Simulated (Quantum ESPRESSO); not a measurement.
# Geometry relaxation, with input and output: Pb (part 1 of 2)

Pb (2 atoms in the cell), computed with Kohn-Sham DFT of a periodic cell, PBEsol, GBRV 1.5 PBEsol, no spin polarisation (Quantum ESPRESSO 7.5).

The structure derives from an entry of the Crystallography Open Database.

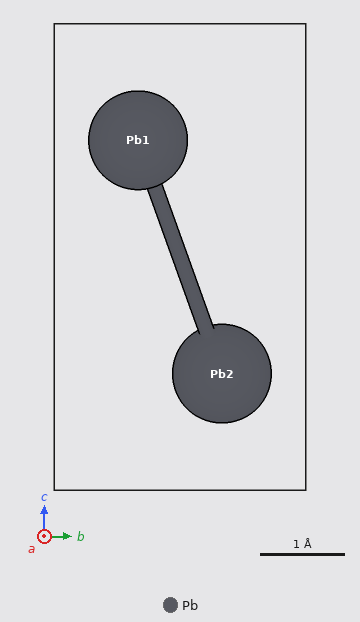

Fig. 1: The input geometry (ball-and-stick view of the cell of the calculation, along the a axis; atoms are numbered from 1 in the order of the input). An atom can appear more than once, as a periodic image.

### Results in brief

| quantity | value |
| --- | --- |
| outcome | converged |
| space group (tolerance 0.01 Å) | P6₃/mmc (194) |
| electrons treated | 28 |
| free energy | −4459.6061 eV |
| gap on the k-point mesh | none (metallic) |
| pressure | 0.83 GPa |
| final volume | 58.63 Å³ |
| largest force (length of the vector) | under 0.001 eV/Å |
| hardware | 2 threads of Intel Xeon @ 2.70GHz, 189 GiB of memory available, shared host |
| wall time | 13 s (CPU time 26 s) |
| peak memory | 0.3 GiB |

### Remarks

Notes on the run: negative rho. Spin–orbit coupling is left out, which matters for Pb.

### Input
```
&CONTROL
  calculation = 'relax'
  prefix = 'pwscf'
  outdir = './tmp'
  pseudo_dir = './pseudo'
  tprnfor = .true.
  tstress = .true.
  disk_io = 'low'
  nstep = 40
  forc_conv_thr = 0.0004
  etot_conv_thr = 1d-05
/
&SYSTEM
  ibrav = 0
  nat = 2
  ntyp = 1
  ecutwfc = 45
  ecutrho = 360
  nbnd = 21
  occupations = 'smearing'
  smearing = 'fd'
  degauss = 0.00367493
/
&ELECTRONS
  conv_thr = 4d-10
  electron_maxstep = 120
  mixing_beta = 0.5
/
&IONS
  ion_dynamics = 'bfgs'
/
ATOMIC_SPECIES
Pb   207.2000 pb_pbesol_v1.uspp.F.UPF
CELL_PARAMETERS angstrom
   3.4800000000    0.0000000000    0.0000000000
  -1.7400000000    3.0137684052    0.0000000000
   0.0000000000    0.0000000000    5.5900000000
ATOMIC_POSITIONS crystal
Pb     0.6666666667    0.3333333333    0.7500000000
Pb     0.3333333333    0.6666666667    0.2500000000
K_POINTS automatic
9 9 5 0 0 0
```

Launched with:
```bash
OMP_NUM_THREADS=1 mpirun -n 2 pw.x -nk 2 -in pw.in > pw.out
```

### What the program printed
```
This program is part of the open-source Quantum ESPRESSO suite
     for quantum simulation of materials; please cite
         "P. Giannozzi et al., J. Phys.:Condens. Matter 21 395502 (2009);
         "P. Giannozzi et al., J. Phys.:Condens. Matter 29 465901 (2017);
         "P. Giannozzi et al., J. Chem. Phys. 152 154105 (2020);
          URL
     in publications or presentations arising from this work. More details at

     Message from routine setup:
     using ibrav=0 with symmetry is DISCOURAGED, use correct ibrav instead

     K-points division:     npool     =       2
     Subspace diagonalization in iterative solution of the eigenvalue problem:
     a serial algorithm will be used

     G-vector sticks info
     --------------------
     sticks:   dense  smooth     PW     G-vecs:    dense   smooth      PW
     Sum        1069     535    163                45627    16131    2707

     Using Slab Decomposition

     bravais-lattice index     =            0
     lattice parameter (alat)  =       6.5762  a.u.
     unit-cell volume          =     395.6376 (a.u.)^3
     number of atoms/cell      =            2
     number of atomic types    =            1
     number of electrons       =        28.00
     number of Kohn-Sham states=           21
     kinetic-energy cutoff     =      45.0000  Ry
     charge density cutoff     =     360.0000  Ry
     scf convergence threshold =      4.0E-10
     mixing beta               =       0.5000
     number of iterations used =            8  plain     mixing
     energy convergence thresh.=      1.0E-05
     force convergence thresh. =      4.0E-04
     Exchange-correlation= SLA  PW   PSX  PSC
                           (   1   4  10   8   0   0   0)
     nstep                     =           40

     celldm(1)=   6.576247  celldm(2)=   0.000000  celldm(3)=   0.000000
     celldm(4)=   0.000000  celldm(5)=   0.000000  celldm(6)=   0.000000

     crystal axes: (cart. coord. in units of alat)
               a(1) = (   1.000000   0.000000   0.000000 )
               a(2) = (  -0.500000   0.866025   0.000000 )
               a(3) = (   0.000000   0.000000   1.606322 )

     reciprocal axes: (cart. coord. in units 2 pi/alat)
               b(1) = (  1.000000  0.577350 -0.000000 )
               b(2) = (  0.000000  1.154701  0.000000 )
               b(3) = (  0.000000 -0.000000  0.622540 )

     PseudoPot. # 1 for Pb read from file:
     pb_pbesol_v1.uspp.F.UPF
     Pseudo is Ultrasoft + core correction, Zval = 14.0
     Generated by new atomic code, or converted to UPF format
     Using radial grid of  899 points,  6 beta functions with:
                l(1) =   0
                l(2) =   0
                l(3) =   1
                l(4) =   1
                l(5) =   2
                l(6) =   2
     Q(r) pseudized with  6 coefficients,  rinner =    1.000   1.000   1.000
                                                       1.000   1.000

     atomic species   valence    mass     pseudopotential
     Pb               14.00   207.20000     Pb( 1.00)

     24 Sym. Ops., with inversion, found (12 have fractional translation)

   Cartesian axes

     site n.     atom                  positions (alat units)
         1        Pb     tau(   1) = (   0.5000000   0.2886751   1.2047414  )
         2        Pb     tau(   2) = (  -0.0000000   0.5773503   0.4015805  )

     number of k points=    36  Fermi-Dirac smearing, width (Ry)=  0.0037
                       cart. coord. in units 2pi/alat
        k(    1) = (   0.0000000   0.0000000   0.0000000), wk =   0.0049383
        k(    2) = (   0.0000000   0.0000000   0.1245081), wk =   0.0098765
        k(    3) = (   0.0000000   0.0000000   0.2490161), wk =   0.0098765
        k(    4) = (   0.0000000   0.1283001   0.0000000), wk =   0.0296296
        k(    5) = (   0.0000000   0.1283001   0.1245081), wk =   0.0592593
        k(    6) = (   0.0000000   0.1283001   0.2490161), wk =   0.0592593
        k(    7) = (   0.0000000   0.2566001   0.0000000), wk =   0.0296296
        k(    8) = (   0.0000000   0.2566001   0.1245081), wk =   0.0592593
        k(    9) = (   0.0000000   0.2566001   0.2490161), wk =   0.0592593
        k(   10) = (   0.0000000   0.3849002   0.0000000), wk =   0.0296296
        k(   11) = (   0.0000000   0.3849002   0.1245081), wk =   0.0592593
        k(   12) = (   0.0000000   0.3849002   0.2490161), wk =   0.0592593
        k(   13) = (   0.0000000   0.5132002   0.0000000), wk =   0.0296296
        k(   14) = (   0.0000000   0.5132002   0.1245081), wk =   0.0592593
        k(   15) = (   0.0000000   0.5132002   0.2490161), wk =   0.0592593
        k(   16) = (   0.1111111   0.1924501   0.0000000), wk =   0.0296296
        k(   17) = (   0.1111111   0.1924501   0.1245081), wk =   0.0592593
        k(   18) = (   0.1111111   0.1924501   0.2490161), wk =   0.0592593
        k(   19) = (   0.1111111   0.3207501   0.0000000), wk =   0.0592593
        k(   20) = (   0.1111111   0.3207501   0.1245081), wk =   0.1185185
        k(   21) = (   0.1111111   0.3207501   0.2490161), wk =   0.1185185
        k(   22) = (   0.1111111   0.4490502   0.0000000), wk =   0.0592593
        k(   23) = (   0.1111111   0.4490502   0.1245081), wk =   0.1185185
        k(   24) = (   0.1111111   0.4490502   0.2490161), wk =   0.1185185
        k(   25) = (   0.1111111   0.5773503   0.0000000), wk =   0.0296296
        k(   26) = (   0.1111111   0.5773503   0.1245081), wk =   0.0592593
        k(   27) = (   0.1111111   0.5773503   0.2490161), wk =   0.0592593
        k(   28) = (   0.2222222   0.3849002   0.0000000), wk =   0.0296296
        k(   29) = (   0.2222222   0.3849002   0.1245081), wk =   0.0592593
        k(   30) = (   0.2222222   0.3849002   0.2490161), wk =   0.0592593
        k(   31) = (   0.2222222   0.5132002   0.0000000), wk =   0.0592593
        k(   32) = (   0.2222222   0.5132002   0.1245081), wk =   0.1185185
        k(   33) = (   0.2222222   0.5132002   0.2490161), wk =   0.1185185
        k(   34) = (   0.3333333   0.5773503   0.0000000), wk =   0.0098765
        k(   35) = (   0.3333333   0.5773503   0.1245081), wk =   0.0197531
        k(   36) = (   0.3333333   0.5773503   0.2490161), wk =   0.0197531

     Dense  grid:    45627 G-vectors     FFT dimensions: (  40,  40,  64)

     Smooth grid:    16131 G-vectors     FFT dimensions: (  30,  30,  48)

     Check: negative core charge=   -0.000002

     Initial potential from superposition of free atoms

     starting charge      27.9958, renormalised to      28.0000

     negative rho (up, down):  3.174E-02 0.000E+00
     Starting wfcs are   18 randomized atomic wfcs +    3 random wfcs

     Self-consistent Calculation

     iteration #  1     ecut=    45.00 Ry     beta= 0.50
     Davidson diagonalization with overlap
     ethr =  1.00E-02,  avg # of iterations =  4.2

     Threshold (ethr) on eigenvalues was too large:
     Diagonalizing with lowered threshold

     Davidson diagonalization with overlap
     c_bands:  2 eigenvalues not converged
     c_bands:  1 eigenvalues not converged
     ethr =  2.07E-05,  avg # of iterations =  8.4

     negative rho (up, down):  3.186E-02 0.000E+00

     total energy              =    -327.77418465 Ry
     estimated scf accuracy    <       0.00593980 Ry

     iteration #  2     ecut=    45.00 Ry     beta= 0.50
     Davidson diagonalization with overlap
     ethr =  2.12E-05,  avg # of iterations =  2.3

     negative rho (up, down):  3.215E-02 0.000E+00

     total energy              =    -327.77493327 Ry
     estimated scf accuracy    <       0.00036424 Ry

     iteration #  3     ecut=    45.00 Ry     beta= 0.50
     Davidson diagonalization with overlap
     c_bands:  2 eigenvalues not converged
     c_bands:  2 eigenvalues not converged
     ethr =  1.30E-06,  avg # of iterations = 11.6

     negative rho (up, down):  3.247E-02 0.000E+00

     total energy              =    -327.77499084 Ry
     estimated scf accuracy    <       0.00004277 Ry

     iteration #  4     ecut=    45.00 Ry     beta= 0.50
     Davidson diagonalization with overlap
     c_bands:  2 eigenvalues not converged
     ethr =  1.53E-07,  avg # of iterations =  7.9

     negative rho (up, down):  3.255E-02 0.000E+00

     total energy              =    -327.77500145 Ry
     estimated scf accuracy    <       0.00000043 Ry

     iteration #  5     ecut=    45.00 Ry     beta= 0.50
     Davidson diagonalization with overlap
     ethr =  1.52E-09,  avg # of iterations =  6.1

     negative rho (up, down):  3.257E-02 0.000E+00

     total energy              =    -327.77500192 Ry
     estimated scf accuracy    <       0.00000004 Ry

     iteration #  6     ecut=    45.00 Ry     beta= 0.50
     Davidson diagonalization with overlap
     c_bands:  3 eigenvalues not converged
     c_bands:  1 eigenvalues not converged
     ethr =  1.60E-10,  avg # of iterations =  3.9

     negative rho (up, down):  3.257E-02 0.000E+00

     total energy              =    -327.77500193 Ry
     estimated scf accuracy    <          6.3E-09 Ry

     iteration #  7     ecut=    45.00 Ry     beta= 0.50
     Davidson diagonalization with overlap
     ethr =  2.25E-11,  avg # of iterations =  3.1

     negative rho (up, down):  3.257E-02 0.000E+00

     End of self-consistent calculation

          k = 0.0000 0.0000 0.0000 (  1985 PWs)   bands (ev):

    -5.4440  -5.3939  -5.3939  -5.3930  -5.3687  -5.3687  -5.3153  -5.3153
    -5.1174  -5.1174  -0.3792   3.5995   7.2888  17.1782  17.1782  19.0777
    19.0777  19.3922  19.3972  19.7567  20.4075

          k = 0.0000 0.0000 0.1245 (  1991 PWs)   bands (ev):

    -5.4363  -5.4089  -5.4089  -5.3945  -5.3794  -5.3794  -5.2791  -5.2791
    -5.1281  -5.1281  -0.1742   2.7492   8.5666  17.3418  17.3418  17.5211
    18.8914  18.8914  19.3950  19.4084  20.4889

          k = 0.0000 0.0000 0.2490 (  1990 PWs)   bands (ev):

    -5.4187  -5.4157  -5.4157  -5.4024  -5.4015  -5.4015  -5.2164  -5.2164
    -5.1617  -5.1617   0.4428   1.4569  11.1299  14.2117  17.7923  17.7923
    18.3907  18.3907  19.4011  19.4062  20.7196

          k = 0.0000 0.1283 0.0000 (  2010 PWs)   bands (ev):

    -5.4460  -5.4094  -5.3669  -5.3636  -5.3489  -5.3395  -5.3301  -5.3275
    -5.1392  -5.1128  -0.1629   3.7572   7.5453  15.0647  16.3609  17.5959
    19.3027  19.4068  19.4162  19.4350  20.4708

          k = 0.0000 0.1283 0.1245 (  1999 PWs)   bands (ev):

    -5.4433  -5.4074  -5.3883  -5.3844  -5.3678  -5.3502  -5.2841  -5.2806
    -5.1478  -5.1250   0.0423   2.9359   8.7794  15.2613  16.5602  16.8995
    17.9886  18.8735  19.4102  19.4150  20.0654

          k = 0.0000 0.1283 0.2490 (  1995 PWs)   bands (ev):
```
